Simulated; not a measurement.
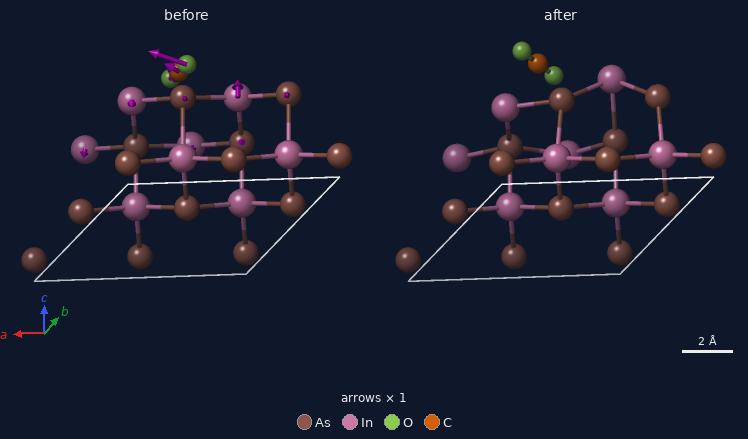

The structure of a slab of composition In8As8CO2 (cut from the F-43m phase) before (left) and after (right) a constrained relaxation, at one scale. The purple arrows give the displacements, at their true length.

A ball-and-stick model of the cell of the calculation, outlined in the plane, without the vacuum (origin shifted), seen from a free direction.

Case: 1 CO2 a cell, tilted, over a hollow As-In site. The slab is the (1 1 1) face of InAs with CO2 on it. 8 atoms are held fixed.

Computed with DFT PBE+D3(BJ), scalar-relativistic, plane waves, PAW. Settings: plane-wave cutoff 420 eV; k-point mesh 3 × 3 × 1; occupations gaussian; smearing width 0.1 eV; no spin polarisation; dipole correction; atoms relaxed in a fixed cell; force threshold 0.04 eV/Å; at most 100 steps.

> What changed between the two?

An O atom moves most: 1.68 Å at 75° to the normal (+c side). Largest moves by element: O 1.68 Å, In 0.87 Å, C 0.79 Å, As 0.25 Å. The lattice vectors keep their values. Near-neighbour distances that change, for instance: As–In 2.583 → 2.768 Å, C–O 1.237 → 1.171 Å, As–In 2.857 → 2.812 Å, As–In 2.583 → 2.625 Å. Bond angles that change, for instance: In–As–In 105.0° → 130.1°, As–In–As 113.6° → 90.1°, As–In–As 113.6° → 130.5°. The energy falls by 0.606 eV per cell of the calculation in 22 accepted moves (26 points after the start). The largest force component goes from 4.7 to 0.017 eV/Å. The line search rejected the trial steps at points 6, 10, 16 of the run, counted from 0. 1 step only repeated the SCF at the same geometry. The forces were under the threshold at step 5, but the run went on from there.

Timing: the PBE+D3(BJ) relaxation behind this (19 atoms in its input) took 24 min of wall time on 4 threads of Arm Neoverse V1, with a peak memory of 4.2 GiB. Command: `dft run input.yaml --threads 4 --pin off --max-ram 10240MiB --backend cpu --events-out ev --progress --plain --runs-dir out`. The host was shared with other jobs. The program was a development build.
